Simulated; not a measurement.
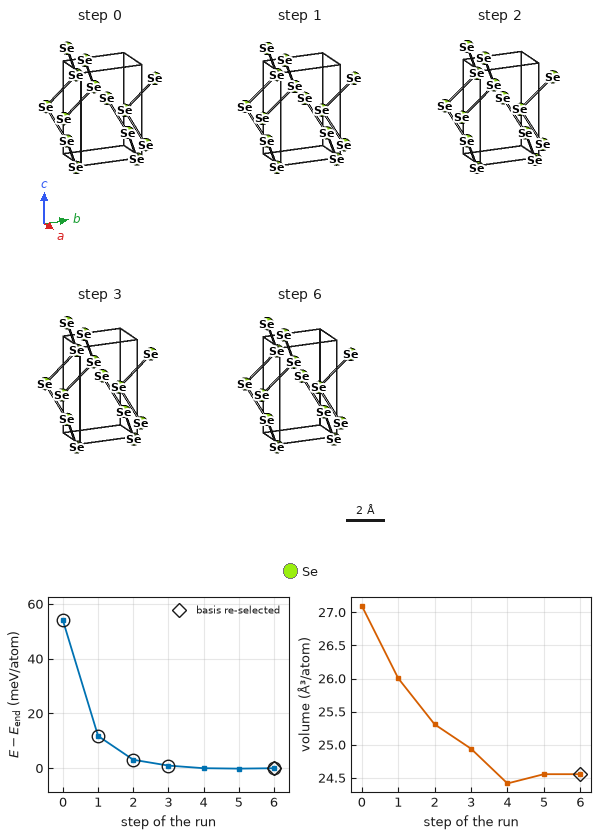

Frames of a relaxation of crystalline Se (set up in P3_221) (coarse preliminary run), marked on the history of the run. Style: ball-and-stick. Shown: the cell of the calculation, slightly off an axis.

Theory: DFT PBE+D3(BJ), scalar-relativistic, plane waves, PAW. (plane-wave cutoff 420 eV; k-point mesh 6 × 6 × 4; occupations gaussian; smearing width 0.1 eV; no spin polarisation; cell and atoms relaxed; force threshold 0.05 eV/Å; at most 80 steps)

**What happens along the run?**

The energy falls by 54.0 meV per atom in 5 accepted moves (6 points after the start). The largest force component goes from 1.2 to 0.018 eV/Å. The pressure goes from 3.45 to 0.09 GPa. At 1 point the geometry stayed and the basis and grid were re-selected for the new cell (energy shift of 0.1 meV per atom at most each time). The largest moves relative to the cell, 0.12 Å, are those of Se atoms. Cell: a = b 4.355 → 4.076 Å (−6.4 %), c 4.949 → 5.121 Å (+3.5 %). Volume −9.4 %. Some distances before and after: Se–Se 2.324 → 2.437 Å. The space group stays P3_221 (No. 154). Energy changes below include the shifts from bases selected anew. From step 0 to 1: Se atoms move most (0.08 Å), volume −4.0 %, energy −42.2 meV per atom. From step 1 to 2: Se atoms move most (0.03 Å), volume −2.7 %, energy −8.7 meV per atom. From step 2 to 3: volume −1.5 %, energy −2.1 meV per atom. From step 3 to 6: Se atoms move most (0.02 Å), volume −1.5 %, energy −1.0 meV per atom.

Run time: a run of the PBE+D3(BJ) cell relaxation behind this (3 atoms in its input) took 34 s (wall time) on 2 threads of Arm Neoverse N1, with a peak memory of 0.34 GiB. The command was `dft run input.yaml --threads 2 --pin off --max-ram 5120MiB --backend cpu --events-out ev --progress --plain --runs-dir out`. The host was shared, so the time is rough. The program was a development build.
